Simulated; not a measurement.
**WTeSe: single-point calculation (part 1 of 2)**

WTeSe (P3m1, 6 atoms in the cell), computed with DFT PBE+U, scalar-relativistic, plane waves, PAW, Ueff = 8 eV on W atom 5 d; Ueff = 8 eV on W atom 6 d, spin-polarised.

The structure derives from a Materials Project entry. It belongs to a series of runs on one base structure; here: from atoms, default search. Figures and captions count atoms from 1; the log counts them from 0 in places.

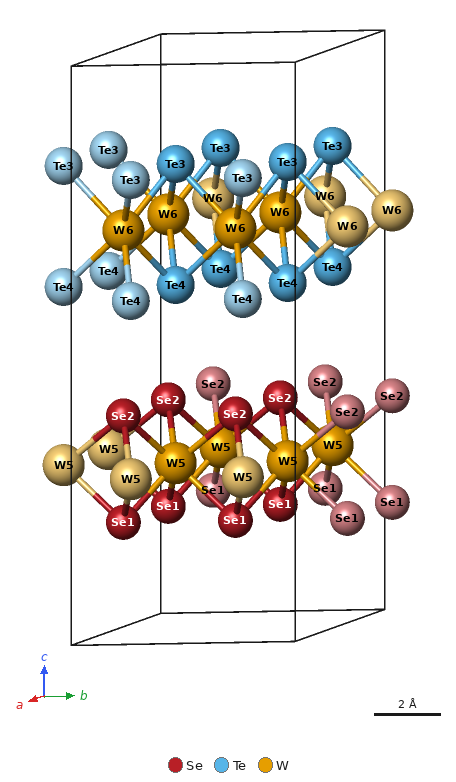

Fig. 1: The input geometry (ball-and-stick view of the 2 × 2 repeat of the cell, with the vacuum cut short, seen slightly off an axis; neighbours outside the cell are drawn fainter; atoms are numbered from 1 in the order of the input).

### Input file
```yaml
crystal:
  lattice:
    - [3.43710464, 0.0, 0.0]
    - [-1.71855232, 2.97661993, 0.0]
    - [0.0, 0.0, 24.47412973]
  atoms:
    - { symbol: Se, position: [0.6666666667, 0.3333333333, 0.083281] }
    - { symbol: Se, position: [0.6666666667, 0.3333333333, 0.217649] }
    - { symbol: Te, position: [0.3333333333, 0.6666666667, 0.527705] }
    - { symbol: Te, position: [0.3333333333, 0.6666666667, 0.375117] }
    - { symbol: W, position: [0.3333333333, 0.6666666667, 0.150433], spin: 2.0 }
    - { symbol: W, position: [0.6666666667, 0.3333333333, 0.451419], spin: -2.0 }
basis:
  ecutwfc: 420
  ecutrho_ratio: 4
kpoints:
  mp_grid: { grid: [6, 6, 1] }
hamiltonian:
  xc: pbe
  hubbard:
    sites: [{ site: 4, l: d, u_eff: 8.0 }, { site: 5, l: d, u_eff: 8.0 }]
scf:
  occupations: { method: gaussian, width: 0.05 }
output:
  forces: true
  stress: true
  eigenvalues: true
  populations: true
  hubbard: { sites: [{ site: 4, l: d }, { site: 5, l: d }] }
  write_density: true
  write_potential: true
  elf: true
  volumetric_format: npy
magnetization:
  spin_polarized: true
```

Command:
```bash
dft run input.yaml --threads 4 --pin off --max-ram 6144MiB --backend cpu --events-out ev --progress --plain --runs-dir out
```

### Output
```
Se: projections on atomic orbitals take those of the free atom [Ar] 3d10 4s2 4p4, of charge +0.00 (hamiltonian.pseudopotentials.projection_atoms); the dataset's partial waves leave at most 2.3e-6 of an orbital's norm unspanned inside its sphere
Te: projections on atomic orbitals take those of the free atom [Kr] 4d10 5s2 5p4, of charge +0.00 (hamiltonian.pseudopotentials.projection_atoms); the dataset's partial waves leave at most 7.8e-6 of an orbital's norm unspanned inside its sphere
W: projections on atomic orbitals take those of the free atom [Kr 4d10 4f14] 5s2 5p6 5d4 6s2, of charge +0.00 (hamiltonian.pseudopotentials.projection_atoms); the dataset's partial waves leave at most 6.5e-5 of an orbital's norm unspanned inside its sphere
Engine: dft, x86_64-unknown-linux-gnu
Pseudopotentials: kind: paw
Pseudopotential: Se, paw, valence charge 16, recommended cutoff 420 eV (normal), Se.paw
Pseudopotential: Te, paw, valence charge 16, recommended cutoff 420 eV (normal), Te.paw
Pseudopotential: W, paw, valence charge 14, recommended cutoff 420 eV (normal), W.paw
Functional definition: PBE
  parameter kappa = 0.804
  parameter beta = 0.06672455060314922
  exchange = pbe_x(kappa = kappa, mu = beta*pi^2/3)
  correlation = pbe_c(beta = beta)
Crystal: 6 atoms, lattice volume = 250.394 Å³
Basis set: ecut = 420 eV, 4869 PW (Γ), exchange–correlation on 48×48×360 points (8 copies of the dense FFT grid, shifted against one another)
Bands: 58, of which v1, the nominal top of the filled ones, is band 46 counted from 1 (45 counted from 0)
Symmetry: 6 space group operations
Space group: P3m1 (ITA 156), of the structure as read, at distance tolerance 6.3e-5 Å
Magnetic group: BNS 156.49 (UNI 1279), of the structure as read, at distance tolerance 6.3e-5 Å
k-points: 7 of 36 (time reversal used)
Non-local potential: Se, projectors of the file, l = 0: 2, l = 1: 2, l = 2: 3, l = 3: 1
Non-local potential: Te, projectors of the file, l = 0: 2, l = 1: 2, l = 2: 2, l = 3: 2
Non-local potential: W, projectors of the file, l = 0: 3, l = 1: 2, l = 2: 2, l = 3: 1
PAW form: soft (Blöchl's): semilocal exchange-correlation on the pseudo side does not see the compensation charge
PAW one-centre angular grid: Se, 590 points (default); XC on 64 Gauss nodes
PAW one-centre angular grid: Te, 590 points (default); XC on 64 Gauss nodes
PAW one-centre angular grid: W, 590 points (default); XC on 64 Gauss nodes
Starting moments: Σ|m| = 4 μB on 2 of 6 sites
Starting magnetic order: compensated ferrimagnet; no operation exchanges its spin sublattices
Initial wavefunctions: pseudopotential atomic-orbital guess
Functional: x = pbe(κ = 0.804, μ = 0.2195149727645171), c = pbe(β = 0.06672455060314922)
SCF iter   1: F=—  HF=-45648.603000 eV  |F-HF|=—  |Δ(HF+E_count)|=         —  Δρ=2.24e-2 (↑2.23e-2 ↓2.24e-2)  dr2=5.10e0  dr2_m=8.25e-1  M=-0.187 μB ∫|m|=5.479 μB  β_m=0.30  ethr=3.10e-3  ⟨swp⟩=8.1  Hψ=3360  notcnv=0  defer=8
preconditioner: auto → none  [metal: Δε(μ)=0.039 eV  Ē_g=9.127 eV  σ=0.050 eV  W_gap=0.38  n_scr=58 (ndim 8)  ℏωp=14.1 eV  f_vac=0.422  D(μ)=8.16/eV (n_scr^D=72)  sad-step TF]
SCF iter   2: F=—  HF=-45649.431093 eV  |F-HF|=—  |Δ(HF+E_count)|=   8.28e-1  Δρ=1.74e-2 (↑1.51e-2 ↓1.74e-2)  dr2=2.62e0  dr2_m=4.64e-1  M=-0.127 μB ∫|m|=6.044 μB  β_m=1.00  ethr=3.10e-3  ⟨swp⟩=2.0  Hψ=1021  notcnv=0  defer=36
preconditioner: auto → Resta (q_TF=auto, 2.309 Å⁻¹)  ε∞=3.4  [insulator: Δε(μ)=0.082 eV  Ē_g=9.108 eV  σ=0.050 eV  W_gap=0.51  n_scr=58 (ndim 8)  ℏωp=14.1 eV  f_vac=0.422  D(μ)=8.54/eV (n_scr^D=84)  ε∞_Penn≈3.4  vacuum switching on, ρ_ref=6.0e-3 e/Å³]
spin=Collinear: Resta preconditioning applied to the charge; magnetization (m = ρ↑ − ρ↓) channel mixes plain (no charge-response kernel on spin).
SCF iter   3: F=—  HF=-45650.726394 eV  |F-HF|=—  |Δ(HF+E_count)|=    1.30e0  Δρ=1.24e-2 (↑1.24e-2 ↓6.20e-3)  dr2=1.13e1  dr2_m=1.07e-1  M=0.596 μB ∫|m|=6.893 μB  β_m=1.00  ethr=2.85e-3  ⟨swp⟩=2.9  Hψ=1147  notcnv=0  defer=48
SCF iter   4: F=—  HF=-45651.231864 eV  |F-HF|=—  |Δ(HF+E_count)|=   5.05e-1  Δρ=8.37e-3 (↑8.37e-3 ↓8.24e-3)  dr2=7.17e0  dr2_m=1.04e-1  M=-0.776 μB ∫|m|=7.259 μB  β_m=0.30  ethr=2.85e-3  ⟨swp⟩=2.6  Hψ=1099  notcnv=0  defer=85
SCF iter   5: F=—  HF=-45651.315395 eV  |F-HF|=—  |Δ(HF+E_count)|=   8.35e-2  Δρ=5.22e-3 (↑4.01e-3 ↓5.22e-3)  dr2=1.24e0  dr2_m=3.45e-2  M=-0.444 μB ∫|m|=7.388 μB  β_m=0.30  ethr=2.85e-3  ⟨swp⟩=1.4  Hψ=951  notcnv=0  defer=78
SCF iter   6: F=—  HF=-45651.471826 eV  |F-HF|=—  |Δ(HF+E_count)|=   1.56e-1  Δρ=3.89e-3 (↑3.11e-3 ↓3.89e-3)  dr2=6.52e-2  dr2_m=2.40e-2  M=-0.444 μB ∫|m|=7.433 μB  β_m=1.00  ethr=1.35e-3  ⟨swp⟩=1.9  Hψ=817  notcnv=0  defer=81
SCF iter   7: F=—  HF=-45651.615397 eV  |F-HF|=—  |Δ(HF+E_count)|=   1.44e-1  Δρ=1.31e-3 (↑1.31e-3 ↓1.10e-3)  dr2=4.16e-2  dr2_m=1.31e-3  M=-0.444 μB ∫|m|=7.570 μB  β_m=1.00  ethr=7.09e-5  ⟨swp⟩=2.5  Hψ=1261  notcnv=0  defer=89
SCF iter   8: F=—  HF=-45651.687495 eV  |F-HF|=—  |Δ(HF+E_count)|=   7.21e-2  Δρ=5.72e-4 (↑5.72e-4 ↓4.45e-4)  dr2=1.49e-2  dr2_m=1.92e-4  M=-0.444 μB ∫|m|=7.625 μB  β_m=0.30  ethr=4.53e-5  ⟨swp⟩=2.0  Hψ=1013  notcnv=0  defer=89
Mixer restart at iter 8: flushing history
spin-set hold released at iteration 8 (site moments contracting): the magnetisation degrees of freedom join the quasi-Newton model from the next iteration; the mixer history was flushed
SCF iter   9: F=—  HF=-45651.728523 eV  |F-HF|=—  |Δ(HF+E_count)|=   4.10e-2  Δρ=7.16e-4 (↑7.16e-4 ↓4.57e-4)  dr2=4.60e-2  dr2_m=4.54e-4  M=-0.463 μB ∫|m|=7.668 μB  β_m=0.48  ethr=1.62e-5  ⟨swp⟩=1.6  Hψ=935  notcnv=0  defer=86
SCF iter  10: F=—  HF=-45651.770757 eV  |F-HF|=—  |Δ(HF+E_count)|=   4.22e-2  Δρ=1.02e-3 (↑1.02e-3 ↓4.46e-4)  dr2=8.20e-2  dr2_m=6.35e-4  M=-0.444 μB ∫|m|=7.692 μB  β_m=0.52  ethr=1.62e-5  ⟨swp⟩=2.1  Hψ=1035  notcnv=0  defer=88
SCF iter  11: F=—  HF=-45651.792205 eV  |F-HF|=—  |Δ(HF+E_count)|=   2.14e-2  Δρ=8.77e-4 (↑8.77e-4 ↓3.42e-4)  dr2=5.37e-2  dr2_m=4.34e-4  M=-0.444 μB ∫|m|=7.736 μB  β_m=0.45  ethr=1.62e-5  ⟨swp⟩=2.2  Hψ=1102  notcnv=0  defer=90
SCF iter  12: F=—  HF=-45651.789730 eV  |F-HF|=—  |Δ(HF+E_count)|=   2.47e-3  Δρ=6.85e-4 (↑6.85e-4 ↓2.24e-4)  dr2=3.46e-2  dr2_m=3.21e-4  M=-0.444 μB ∫|m|=7.741 μB  β_m=0.56  ethr=1.62e-5  ⟨swp⟩=1.9  Hψ=866  notcnv=0  defer=90
SCF iter  13: F=—  HF=-45651.787243 eV  |F-HF|=—  |Δ(HF+E_count)|=   2.49e-3  Δρ=5.05e-4 (↑5.05e-4 ↓1.22e-4)  dr2=2.15e-2  dr2_m=1.60e-4  M=-0.444 μB ∫|m|=7.743 μB  β_m=0.78  ethr=1.62e-5  ⟨swp⟩=1.6  Hψ=748  notcnv=0  defer=90
SCF iter  14: F=—  HF=-45651.783865 eV  |F-HF|=—  |Δ(HF+E_count)|=   3.38e-3  Δρ=2.83e-4 (↑2.83e-4 ↓8.50e-5)  dr2=8.57e-3  dr2_m=4.10e-5  M=-0.445 μB ∫|m|=7.743 μB  β_m=0.83  ethr=1.62e-5  ⟨swp⟩=1.9  Hψ=845  notcnv=0  defer=88
SCF iter  15: F=—  HF=-45651.782877 eV  |F-HF|=—  |Δ(HF+E_count)|=   9.88e-4  Δρ=1.28e-4 (↑1.28e-4 ↓1.02e-4)  dr2=8.37e-5  dr2_m=2.44e-5  M=-0.469 μB ∫|m|=7.738 μB  β_m=0.79  ethr=9.31e-6  ⟨swp⟩=1.6  Hψ=891  notcnv=0  defer=83
SCF iter  16: F=—  HF=-45651.782925 eV  |F-HF|=—  |Δ(HF+E_count)|=   4.74e-5  Δρ=8.74e-5 (↑8.59e-5 ↓8.74e-5)  dr2=8.68e-4  dr2_m=1.17e-5  M=-0.479 μB ∫|m|=7.736 μB  β_m=0.79  ethr=9.10e-8  ⟨swp⟩=3.0  Hψ=1412  notcnv=0  defer=83
SCF iter  17: F=—  HF=-45651.783143 eV  |F-HF|=—  |Δ(HF+E_count)|=   2.18e-4  Δρ=1.46e-4 (↑1.46e-4 ↓1.09e-4)  dr2=3.96e-3  dr2_m=1.86e-5  M=-0.450 μB ∫|m|=7.738 μB  β_m=0.57  ethr=9.10e-8  ⟨swp⟩=2.3  Hψ=981  notcnv=0  defer=83  recentre
SCF iter  18: F=—  HF=-45651.782907 eV  |F-HF|=—  |Δ(HF+E_count)|=   2.36e-4  Δρ=1.52e-5 (↑1.52e-5 ↓1.27e-5)  dr2=3.95e-7  dr2_m=4.01e-7  M=-0.469 μB ∫|m|=7.735 μB  β_m=0.79  ethr=9.10e-8  ⟨swp⟩=2.0  Hψ=963  notcnv=0  defer=83
SCF iter  19: F=—  HF=-45651.782910 eV  |F-HF|=—  |Δ(HF+E_count)|=   3.07e-6  Δρ=1.34e-5 (↑1.34e-5 ↓9.93e-6)  dr2=1.63e-5  dr2_m=2.13e-7  M=-0.471 μB ∫|m|=7.733 μB  β_m=0.79  ethr=4.29e-10  ⟨swp⟩=3.0  Hψ=1546  notcnv=0  defer=83
SCF iter  20: F=—  HF=-45651.782911 eV  |F-HF|=—  |Δ(HF+E_count)|=   1.54e-6  Δρ=1.33e-5 (↑1.33e-5 ↓9.07e-6)  dr2=2.67e-5  dr2_m=1.45e-7  M=-0.471 μB ∫|m|=7.732 μB  β_m=0.89  ethr=4.29e-10  ⟨swp⟩=2.7  Hψ=1463  notcnv=0  defer=83
SCF iter  21: F=—  HF=-45651.782911 eV  |F-HF|=—  |Δ(HF+E_count)|=   6.47e-7  Δρ=7.50e-6 (↑7.50e-6 ↓5.61e-6)  dr2=8.85e-6  dr2_m=4.95e-8  M=-0.468 μB ∫|m|=7.732 μB  β_m=0.95  ethr=4.29e-10  ⟨swp⟩=2.4  Hψ=1347  notcnv=0  defer=83
SCF iter  22: F=—  HF=-45651.782910 eV  |F-HF|=—  |Δ(HF+E_count)|=   3.35e-7  Δρ=9.64e-7 (↑9.64e-7 ↓7.34e-7)  dr2=1.10e-7  dr2_m=3.16e-10  M=-0.469 μB ∫|m|=7.732 μB  β_m=0.68  ethr=4.29e-10  ⟨swp⟩=2.0  Hψ=874  notcnv=0  defer=83
SCF iter  23: F=-45651.782910 eV  HF=-45651.782910 eV  |F-HF|=4.13e-8  |Δ(HF+E_count)|=   5.97e-9  Δρ=6.17e-7 (↑6.17e-7 ↓4.31e-7)  dr2=4.30e-8  dr2_m=1.31e-10  M=-0.469 μB ∫|m|=7.732 μB  ethr=1.09e-10  ⟨swp⟩=20.0  Hψ=6315  notcnv=0
SCF 1 converged in 23 iterations: F = -45651.782910 eV  dr2 = 4.30e-8
  greatest PAW one-centre occupation: 1.000 electrons in one spin orbital (limit 2), on the Se atom at site 0 (counted from 0), in its partial waves of l = 2
```

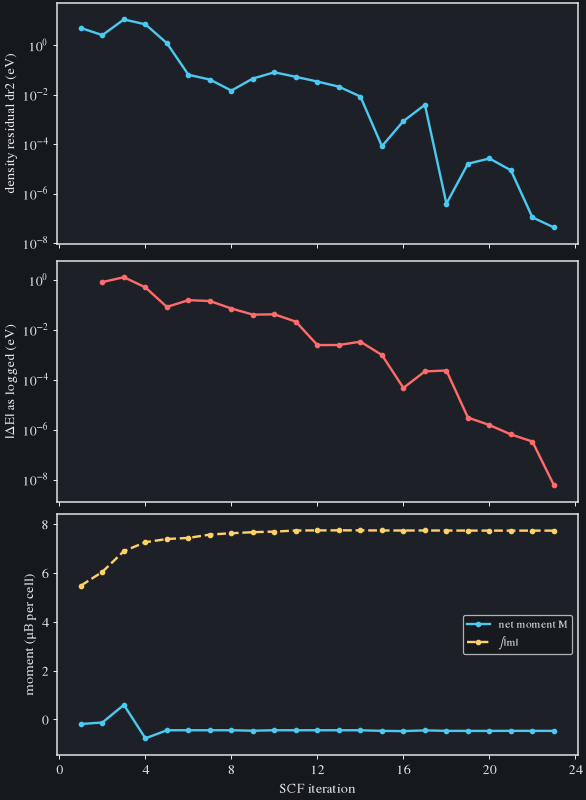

Fig. 2: Convergence of the self-consistent field: density residual dr2, size of the energy change and magnetic moment against the SCF iteration. The residual falls unevenly and jumps up by a factor of two or more 5 times on the way down. The net moment goes from −0.2 to −0.5 μB per cell, with excursions between −0.8 and 0.6 on the way.

```
WARN: The output density's exchange-correlation potential varies sharply where the density is thin. Do not read a vacuum level from v_tot or v_xc, or from such a field of the output density. On a cell that repeats whose density bears no net charge and no dipole along the vacuum's axis use v_es (v_loc + v_h of the components); under efield.dipole_correction with no amplitude use v_es + v_field, which holds any external_charges[].barrier, or the levels of the report's work_function block, which leave it out; under a non-zero efield.amplitude the vacuum is tilted and has no level; on a cell that repeats and bears such a dipole with no correction it is tilted too, and efield.dipole_correction with no amplitude gives each side of its ramp a level where efield: is served; in a cell that repeats whose density bears a net charge (total_charge, or a fill off its count) it is curved and has none; of a slab under crystal.periodic whose density bears no net charge use v_es, which has a level on each side, short of where the two are joined; of another it falls or rises all the way out and has none; of a slab beside external_charges read slab_vacuum_level instead, which it has where they leave it neutral. The grid or the basis barely resolves most such structure, and the values can differ between equally converged runs; as a rule a tighter scf.convergence.dr2_threshold does not remove it. Where the density itself ripples (under the LDA too) a higher basis.ecutwfc lessens it. The files hold the spikes' plane waves up to the density's cutoff. Files: v_tot_of_output_density and the like, and their columns of v_z.tsv (output.write_potential); v_xc_of_output_density and the like, and their columns of v_comp_z.tsv (output.write_potential_components). Measured: with its Gaussian average of σ = 0.25 Å subtracted twice, the exchange-correlation potential is over 0.1 eV at 77 of the grid points where the equally averaged density (valence and model cores) is under 1e-3 e/Å³, and 0.775 eV at the most among them, at an averaged density of 2.5e-8 e/Å³. The input density's (outcome.potential() and, of a run that writes arrays, v_tot and v_xc) is over 0.1 eV, so measured, at 47 points of its own thin density, 0.357 eV at the most. See output.write_potential in the manual, Limitations
SCF converged after 23 iterations
Magnetization: -0.4693 μB (45.7653 up, 46.2347 down)
Absolute magnetization: 7.6960 μB (∫|ρ↑−ρ↓|, with the PAW one-centre terms)
Spin contamination: 3.1260 ħ² per cell (⟨S²⟩ above its minimum at these occupations)
```

The run behind this (6 atoms in its input) took 11 s (wall time) on 4 threads of Intel Xeon Platinum 8488C (Sapphire Rapids), with a peak memory of 0.93 GiB. The host was shared, so the time is rough. The program was a development build.
